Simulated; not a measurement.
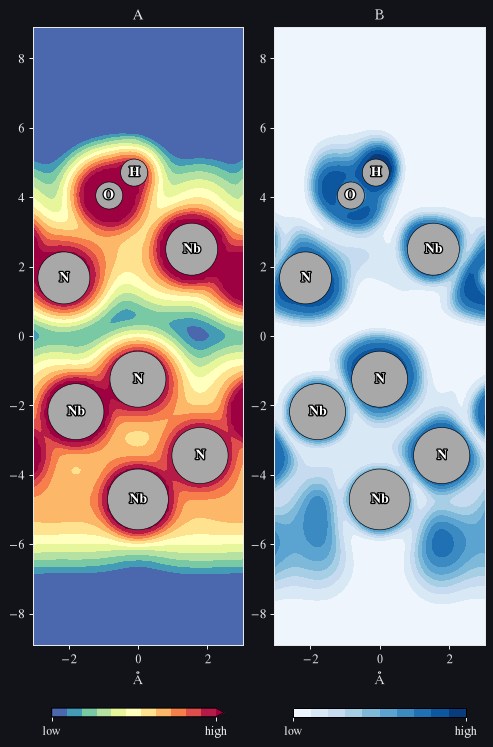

Nb$_{3}$HN$_{3}$O (slab): 2 fields on the (110) plane of the calculation cell, a cut from vacuum to vacuum, with unlabelled colour scales. Grey discs cover the atomic cores.

Relaxed with some atoms or directions held in place (force components of up to 1.4 eV/Å remain); computed without spin polarisation.

Theory: DFT PBEsol, scalar-relativistic, plane waves, PAW.

Q: Match the panels to the quantities (electron localisation function and valence pseudo-density).

A: Panel A: valence pseudo-density. Panel B: electron localisation function. From the grid: O–H (0.98 Å): ρ is about 3.7 e/Å³ halfway; the ELF climbs to about 1 towards the hydrogen, as it does in any bond to H (an ordinary covalent bond to hydrogen). Nb–N (2.02 Å): ρ is about 0.9 e/Å³ halfway; the ELF peaks at about 0.80 in the valence shell of N, 0.6 Å from its nucleus, and drops to about 0.30 between the two atoms: no shared electron pair shows on this line.

The PBEsol relaxation behind this (8 atoms in its input) took 66 s on 4 threads of AMD EPYC 9R45 (Zen 5), with a peak memory of 0.78 GiB. Launch command: `dft run input.yaml --threads 4 --pin off --max-ram 10240MiB --backend cpu --events-out ev --progress --plain --runs-dir out`. The host was shared, and the program was a development build.
